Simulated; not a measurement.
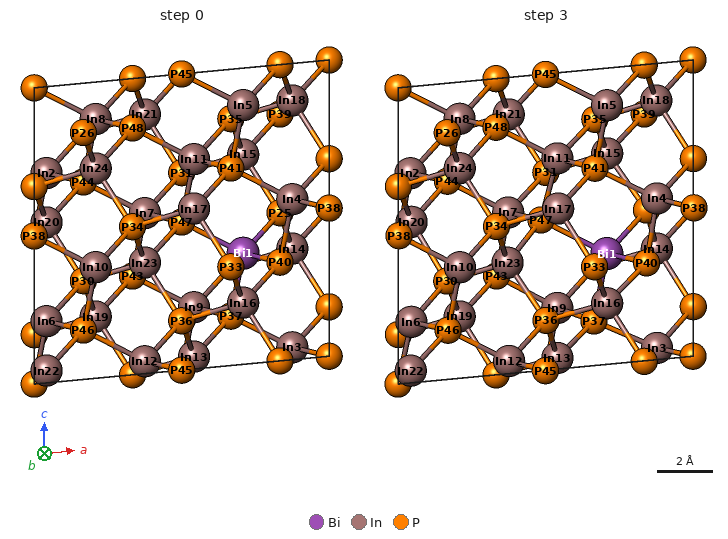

The structure of a defect cell of composition In23BiP24 before (left) and after (right) a relaxation, at one scale.

The picture is a ball-and-stick view of the cell of the calculation (origin shifted), seen along the b axis.

Case: Bi on a In site (b), charge +0, atoms relaxed at the host's cell.

Theory: DFT PBE, scalar-relativistic, plane waves, PAW. (plane-wave cutoff 420 eV; k-point mesh 3 × 3 × 3; occupations gaussian; smearing width 0.01 eV; no spin polarisation; atoms relaxed in a fixed cell; force threshold 0.025 eV/Å; at most 45 steps)

Q: Summarise the run.

A: The largest moves, 0.19 Å, are those of P atoms. By element the largest moves are P 0.19 Å, In 0.05 Å, Bi 0.02 Å. The cell stays as it was. Some distances before and after: Bi–P 2.587 → 2.781 Å, Bi–P 2.578 → 2.765 Å, In–P 2.587 → 2.564 Å, In–P 2.578 → 2.585 Å. Among the angles between lasting bonds that change: P–In–P 109.3° → 105.1°, In–P–In 109.6° → 113.5°, P–In–P 109.6° → 105.9°. The energy falls by 0.618 eV per cell of the calculation in 2 accepted moves (3 points after the start). The largest force component goes from 1.7 to 0.024 eV/Å. The line search rejected the trial step at point 2 of the run, counted from 0. The run took 6.8 min on 4 threads of Arm Neoverse V2 (shared host), peak memory 6.3 GiB.
